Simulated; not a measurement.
The structure in question:

```
CELL_PARAMETERS angstrom
2.41977 0.00000 0.00000
-1.20988 2.09558 0.00000
0.00000 0.00000 3.95186
ATOMIC_POSITIONS crystal
Cu 0.33333 0.66667 0.25000
Cu 0.66667 0.33333 0.75000
```

**Work out the structure from the coordinates.**

The element is copper. Space group P6_3/mmc (No. 194), lattice primitive hexagonal. Prototype: hexagonal close-packed (Mg type). The cell holds two atoms. Around each Cu lie twelve Cu in an anticuboctahedral arrangement at 2.42 Å. The bonds build a three-dimensional framework.

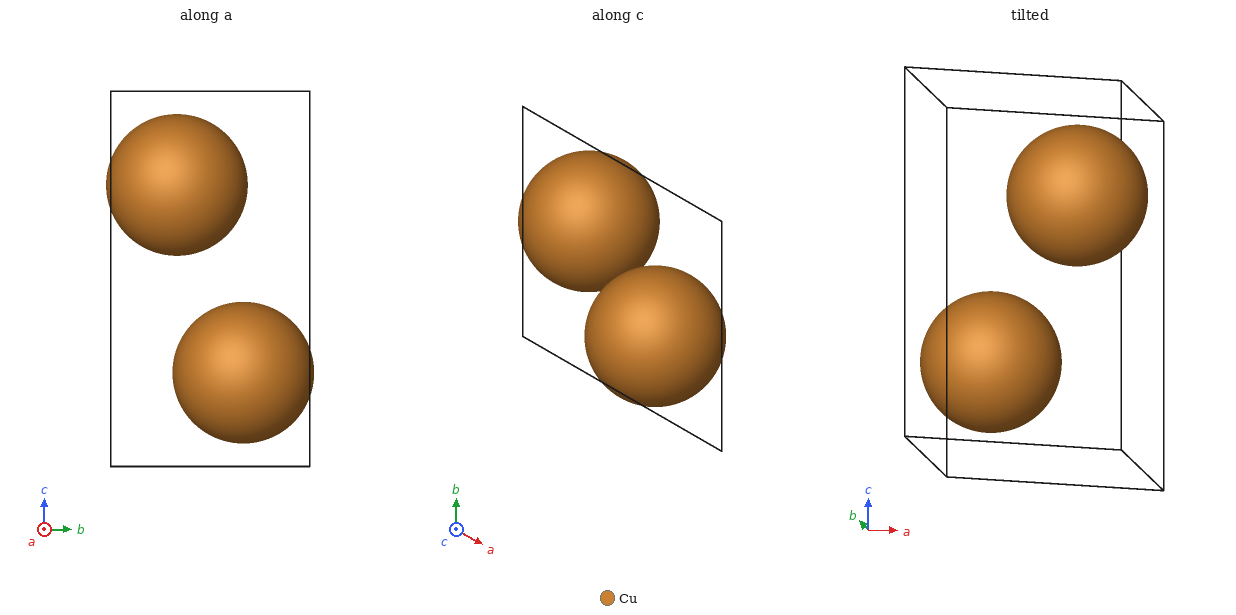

A spheres-only picture of a crystal structure, seen along the a axis, along the c axis and slightly off an axis. Atoms at the boundary of the conventional unit cell (the box) are drawn once for each face, edge or corner they touch.

It goes back to a structure listed in the Materials Project. Later steps of the study changed the cell or its atoms. It was run through an electronic-structure code as a DFT input.

At this level of theory the cell isn't at rest (compressed, at 28 GPa), so its distances can differ from those at equilibrium, the more so the softer the solid.

Cost: the PBEsol single point behind this (2 atoms in its input) took 3.5 s of wall time on one thread of AMD EPYC 9R45 (Zen 5), with a peak memory of 0.46 GiB. Launch command: `dft run input.yaml --threads 1 --pin off --max-ram 2560MiB --backend cpu --events-out ev --progress --plain --runs-dir out`. The host was shared with other jobs. The program was a development build.
